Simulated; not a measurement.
Structure data:

```cif
data_structure
_symmetry_space_group_name_H-M 'P 1'
_symmetry_Int_Tables_number 1
_cell_length_a 3.6288
_cell_length_b 3.6288
_cell_length_c 12.5330
_cell_angle_alpha 90.000
_cell_angle_beta 90.000
_cell_angle_gamma 120.000
_cell_volume 142.93
loop_
_atom_site_label
_atom_site_type_symbol
_atom_site_fract_x
_atom_site_fract_y
_atom_site_fract_z
_atom_site_occupancy
In1 In 0.66667 0.33333 0.83333 1
As1 As 0.00000 0.00000 0.00000 1
In2 In 0.33333 0.66667 0.16667 1
As2 As 0.66667 0.33333 0.33333 1
In3 In 0.00000 0.00000 0.50000 1
As3 As 0.33333 0.66667 0.66667 1
```

What does this file describe?

The material is InAs. It is rhombohedral (trigonal R), space group R-3m (No. 166). Content of the cell: 3 In, 3 As (Z = 3). The polyhedra are InAs6 octahedra; they share corners and edges. Each In atom has six As in a distorted octahedral arrangement at 2.96 Å around it. Each As atom has six In in a distorted octahedral arrangement at 2.96 Å around it. The bonds build a three-dimensional framework.

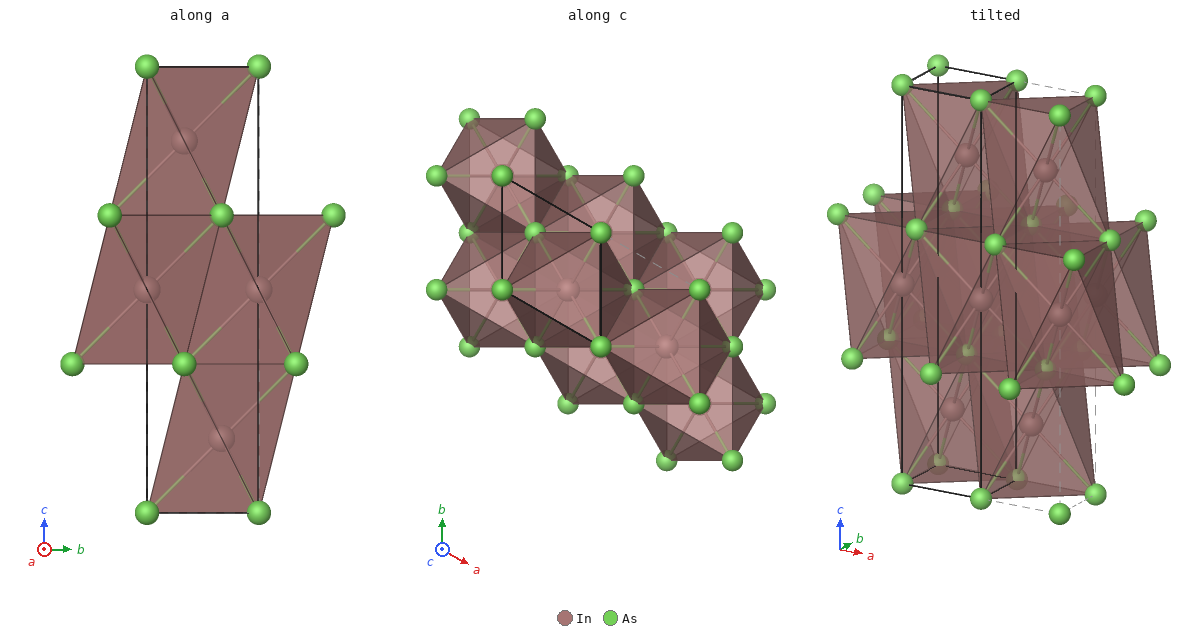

Crystal structure, polyhedral style, seen along the a axis, along the c axis and slightly off an axis. A 2×1×1 array of cells is drawn; the conventional unit cell has the solid edges. Some atoms of the next cells are drawn as well. Colours: indium brown, arsenic green.

It goes back to a structure listed in the Materials Project. The cell was then strained or its atoms displaced on purpose. An electronic-structure calculation with the program was run on it.

Run time: the PBEsol single point behind this (2 atoms in its input) took 34 s of wall time on one thread (processor not recorded). The program was a development build.
